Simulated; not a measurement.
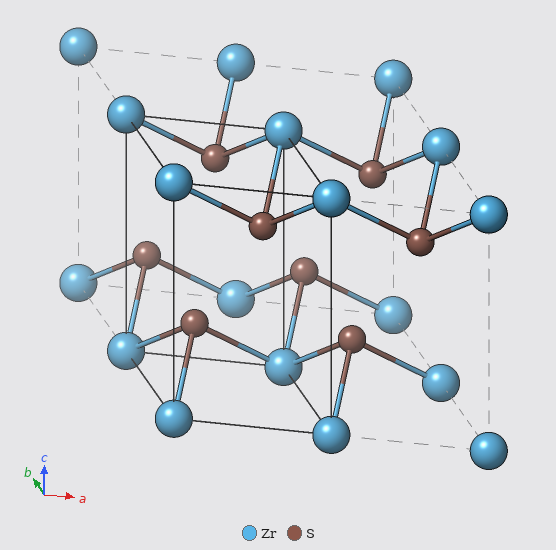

The crystal in a ball-and-stick representation, seen from a general direction. The unit cell (solid box) is repeated to 2×2×1 cells.

What structure is drawn here?

Formula: ZrS2. Strictly the space group is C2/m (No. 12, within 0.01 Å). It is a distorted form of a primitive hexagonal structure, space group P-3m1 (No. 164) within 0.25 Å: cadmium iodide (CdI₂, 1T) type. The cell has 3 atoms, namely 1 Zr, 2 S. The neighbours of Zr are six S in an octahedral arrangement. The neighbours of S are three Zr in a trigonal pyramidal arrangement. Some metal-metal contacts may not be counted. The contacts within bonding distance build ZrS2 layers parallel to (001).

Origin of the cell: a structure listed in the Materials Project. Later steps of the study changed the cell or its atoms. It was run through an electronic-structure code as a DFT input.

The run behind this (3 atoms in its input, 2 SCF iterations) took 2.5 min (wall time) on one thread of Intel Xeon at 2.5 GHz (Skylake/Cascade Lake), with a peak memory of 0.92 GiB. The host was shared, so the time is rough. The program was a development build.
